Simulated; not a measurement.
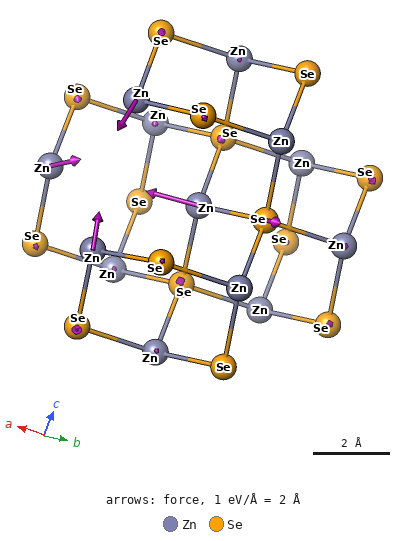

Starting geometry of a defect cell of composition Zn$_{16}$Se$_{15}$ with the computed forces as purple arrows. The picture is a ball-and-stick view of the atoms within 5.0 Å of the atom that moves most (axes of the cell of the calculation (origin shifted)), seen from a free direction.

These are results of DFT PBE, scalar-relativistic, plane waves, PAW, not measurements.

Input file:
```yaml
crystal:
  lattice:
    - [5.7317610629, -5.7317610629, 5.7317610629]
    - [-5.7317610629, 5.7317610629, 5.7317610629]
    - [-5.7317610629, -5.7317610629, -5.7317610629]
  atoms:
    - { symbol: Zn, position: [0.2489153574, 0.74777624, -0.0040534124], spin: 0.5 }
    - { symbol: Zn, position: [0.5, 0.75, 0.75] }
    - { symbol: Zn, position: [0.75, 0.75, 0.5] }
    - { symbol: Zn, position: [0.003743612, 0.0091763647, 0.9999498649], spin: 0.5 }
    - { symbol: Zn, position: [0.2452342157, -0.0028496174, 0.7422566701], spin: 0.5 }
    - { symbol: Zn, position: [0.0, 0.75, 0.25] }
    - { symbol: Zn, position: [0.75, 0.25, 0.0] }
    - { symbol: Zn, position: [0.5, 0.0, 0.5] }
    - { symbol: Zn, position: [0.75, 0.0, 0.25] }
    - { symbol: Zn, position: [0.0, 0.25, 0.75] }
    - { symbol: Zn, position: [0.5, 0.5, 0.0] }
    - { symbol: Zn, position: [0.25, 0.25, 0.5] }
    - { symbol: Zn, position: [0.75, 0.5, 0.75] }
    - { symbol: Zn, position: [0.499789266, 0.2536107291, 0.2539449753], spin: 0.5 }
    - { symbol: Zn, position: [0.0, 0.5, 0.5] }
    - { symbol: Zn, position: [0.25, 0.5, 0.25] }
    - { symbol: Se, position: [0.5, 0.0, 0.75] }
    - { symbol: Se, position: [0.75, 0.0, 0.5] }
    - { symbol: Se, position: [0.0, 0.25, 0.0] }
    - { symbol: Se, position: [0.25, 0.25, 0.75] }
    - { symbol: Se, position: [0.0, 0.0, 0.25] }
    - { symbol: Se, position: [0.75, 0.5, 0.0] }
    - { symbol: Se, position: [0.5, 0.25, 0.5] }
    - { symbol: Se, position: [0.75, 0.25, 0.25] }
    - { symbol: Se, position: [0.0, 0.5, 0.75] }
    - { symbol: Se, position: [0.5, 0.75, 0.0] }
    - { symbol: Se, position: [0.25, 0.5, 0.5] }
    - { symbol: Se, position: [0.75, 0.75, 0.75] }
    - { symbol: Se, position: [0.5, 0.5, 0.25] }
    - { symbol: Se, position: [0.0, 0.75, 0.5] }
    - { symbol: Se, position: [0.25, 0.75, 0.25] }
  host:
    lattice:
      - [0.0, 2.8658805314, 2.8658805314]
      - [2.8658805314, 0.0, 2.8658805314]
      - [2.8658805314, 2.8658805314, 0.0]
    atoms:
      - { symbol: Zn, position: [0.0, 0.0, 0.0] }
      - { symbol: Se, position: [0.75, 0.75, 0.75] }
basis:
  ecutwfc: 420
  xc_grid: 2
kpoints:
  mp_grid: { grid: [2, 2, 2], shift: [0.5, 0.5, 0.5] }
hamiltonian:
  xc: pbe
scf:
  occupations: { method: gaussian, width: 0.02 }
  lower_state_search: "off"
output:
  forces: true
  stress: false
  eigenvalues: true
  populations: true
  charged_corrections:
    defect_position: [0.25, 0.0, 0.0]
    epsilon: [[10.7895, 0.0, 0.0], [0.0, 10.7895, 0.0], [0.0, 0.0, 10.7895]]
  write_density: true
  write_potential: true
  elf: true
  volumetric_format: npy
magnetization:
  spin_polarized: true
relax:
  adjacent_minimum: "off"
  f_tol: 0.03
  max_steps: 40
```

Run as
```bash
dft run input.yaml --threads 8 --pin off --max-ram 16384MiB --backend cpu --events-out ev --progress --plain --runs-dir out
```

What follows when this structure is relaxed?

It isn't relaxed: the largest force vector, on Zn4, is 0.76 eV/Å. The final displacements have little in common with the starting forces (cosine between the two patterns 0.26). The energy falls by 0.671 eV per cell of the calculation in 13 accepted moves (14 points after the start). Largest force component: 0.53 eV/Å at the start, 0.02 eV/Å at the end. The line search rejected the trial step at point 13 of the run, counted from 0. Zn4 moves most: 0.79 Å along [1 −1 0]. Largest moves by element: Zn 0.79 Å, Se 0.25 Å. The lattice vectors keep their values. Some distances before and after: Zn4–Se19 2.403 → 2.845 Å, Zn1–Se26 2.472 → 2.849 Å, Zn1–Se25 2.458 → 2.610 Å, Zn1–Se31 2.511 → 2.610 Å. Among the angles between lasting bonds that change: Se19–Zn4–Se21 110.6° → 90.4°, Se26–Zn1–Se31 108.8° → 90.0°, Zn4–Se21–Zn9 109.3° → 124.4°. The program noted that the starting moments weren't kept. Cost: 15 min on 8 threads of Arm Neoverse V1, on a shared host, peak memory 6.6 GiB.
